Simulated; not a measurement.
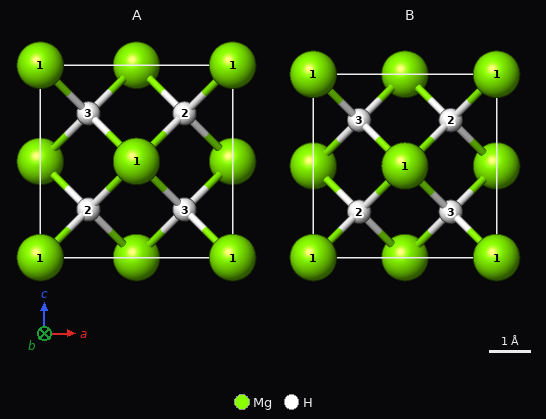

Two geometries of solid MgH$_{2}$ (set up in Fm-3m) (coarse preliminary run), drawn at one scale. One is the start of a relaxation, the other its converged end. The picture is a ball-and-stick view of the conventional cell (4 times the calculation's cell), seen along the b axis. Lengths and directions refer to the drawn axes.

The calculation used an electronic-structure code, DFT PBE, scalar-relativistic, plane waves, PAW. Settings: plane-wave cutoff 420 eV; k-point mesh 8 × 8 × 8; occupations gaussian; smearing width 0.1 eV; no spin polarisation; cell and atoms relaxed; force threshold 0.0325 eV/Å; at most 70 steps.

Q: Which of the two is the end point?

A: Structure A is the relaxed one. Case: 2 H put on empty site 2 of 1 host cells, relaxed. No atom moves by more than 0.005 Å relative to the cell. The drawn cell changes as follows: a = b = c 4.525 → 4.749 Å (+4.9 %); the volume changes by +15.6 %. Among the contacts that change: Mg1–H2 1.959 → 2.056 Å. The space group stays Fm-3m (No. 225). After 2 accepted moves (3 points after the start) the energy has fallen by 39.1 meV per atom. All forces vanish by symmetry, so only the cell relaxes. Pressure: 11.38 GPa at the start and 0.22 GPa at the end. At 1 point the geometry stayed and the basis and grid were re-selected for the new cell (energy shift of 1.6 meV per atom at most each time).

Run time: the PBE cell relaxation behind this (3 atoms in its input) took 1.4 s of wall time on 2 threads of Arm Neoverse V2, with a peak memory of 0.26 GiB. Command: `dft run input.yaml --threads 2 --pin off --max-ram 5120MiB --backend cpu --events-out ev --progress --plain --runs-dir out`. The machine was shared with other jobs. The program was a development build.
